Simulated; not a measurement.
ScAl3

Input

```
crystal:
  lattice:
    - [4.08780657, 0.0, 0.0]
    - [0.0, 4.08780657, 0.0]
    - [0.0, 0.0, 4.08780657]
  atoms:
    - { symbol: Sc, position: [0.0, 0.0, 0.0] }
    - { symbol: Al, position: [0.5, 0.0, 0.5] }
    - { symbol: Al, position: [0.0, 0.5, 0.5] }
    - { symbol: Al, position: [0.5, 0.5, 0.0] }
basis:
  ecutwfc: 420
kpoints:
  mp_grid: { grid: [10, 10, 10] }
hamiltonian:
  xc: pbe
  dispersion: d3bj
scf:
  occupations: { method: gaussian, width: 0.1 }
output:
  forces: true
  stress: true
  eigenvalues: true
  write_density: true
  write_potential: true
  elf: true
  volumetric_format: npy
relax:
  adjacent_minimum: "off"
  f_tol: 0.005
  max_steps: 80
  cell: { stress_tol: 0.05 }
```

Command:

```sh
dft run input.yaml --threads 2 --pin off --max-ram 5120MiB --backend cpu --events-out ev --progress --plain --runs-dir out
```

Below, planes, directions and counts refer to the conventional cell (a = 4.05 Å, b = 4.05 Å, c = 4.05 Å, α = 90.00°, β = 90.00°, γ = 90.00°).

The fields are those of the run's last geometry, not of the input's.

Space group Pm-3m; a cell that goes back to a database of computed crystals (as listed there, or changed since), not necessarily the ambient phase.

All numbers below come from an electronic-structure code, DFT PBE+D3(BJ), scalar-relativistic, plane waves, PAW.

Core electrons are frozen (PAW), and the valence fields are smoothed inside the atomic spheres.

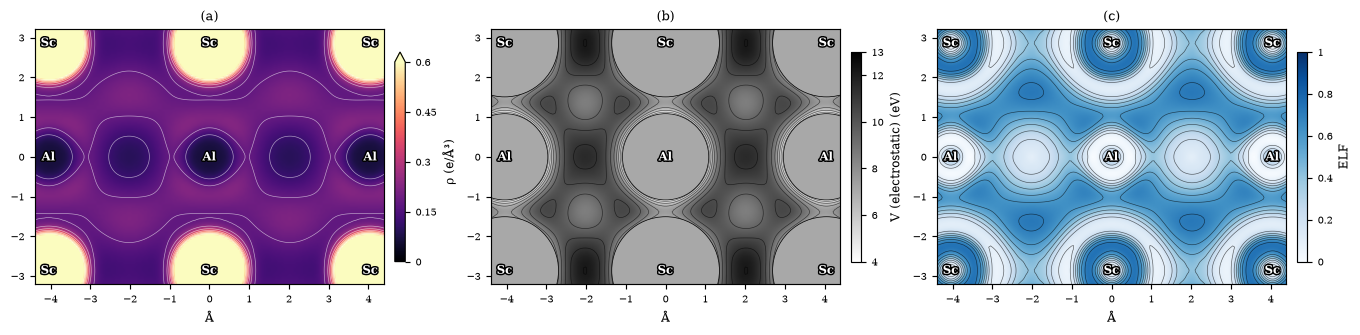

Figure 1. (a) valence charge density (pseudo); (b) electrostatic potential energy of an electron; (c) electron localisation function on the (101) plane of the conventional cell. Grey discs cover the atomic cores in the potential map.

**Describe what can be read from this map.**

Atoms in the plane: Sc and Al. Sc–Al (2.86 Å): ρ at the midpoint is about 0.18 e/Å³; the ELF peaks at about 0.60 in the valence shell of Al, 1.0 Å from its nucleus, and is about 0.30 at the midpoint; no shared electron pair shows on this line. Between the atoms the lowest density in this plane is 0.09 e/Å³. The features right at Sc lie inside the PAW spheres, where the map follows smoothed inner orbitals and isn't to be read closely. Outside the cores the potential energy rises away from the atoms and is highest about 2.0 Å from the nearest atoms; its zero is arbitrary.

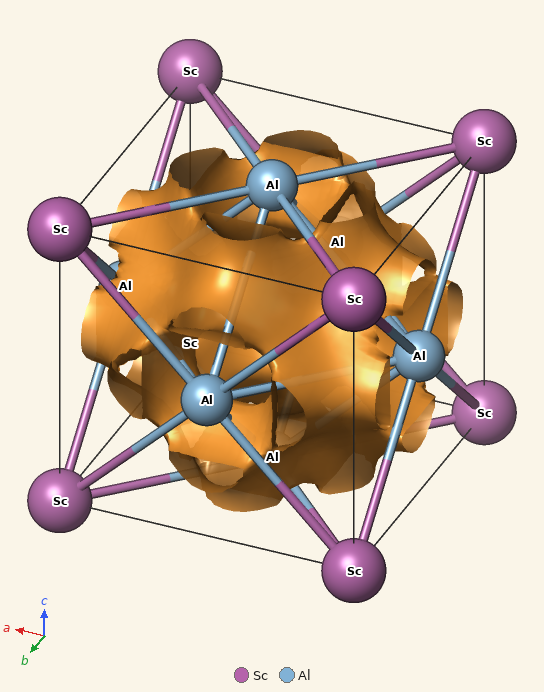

Figure 2. Isosurface of the electron localisation function at 0.6 (orange), seen at an oblique angle. Only the valence region is drawn (cores and ρ < 0.01 e/Å³ removed). Sticks mark near contacts.

**Describe the localisation domains.**

At this value the surface marks out one network that runs through the whole crystal, counted in one cell of 4 atoms. Regions shared between cells count once.


 Al–Al (2.86 Å): the ELF peaks at about 0.70 between the atoms.

**Metal or insulator at this level of theory?**

It is gapless in this calculation (a metal or semimetal).

The PBE+D3(BJ) cell relaxation behind this (4 atoms in its input) needed 21 s on 2 threads of Intel Xeon at 2.5 GHz (Skylake/Cascade Lake), with a peak memory of 0.41 GiB. The host was shared, and the program was a development build.
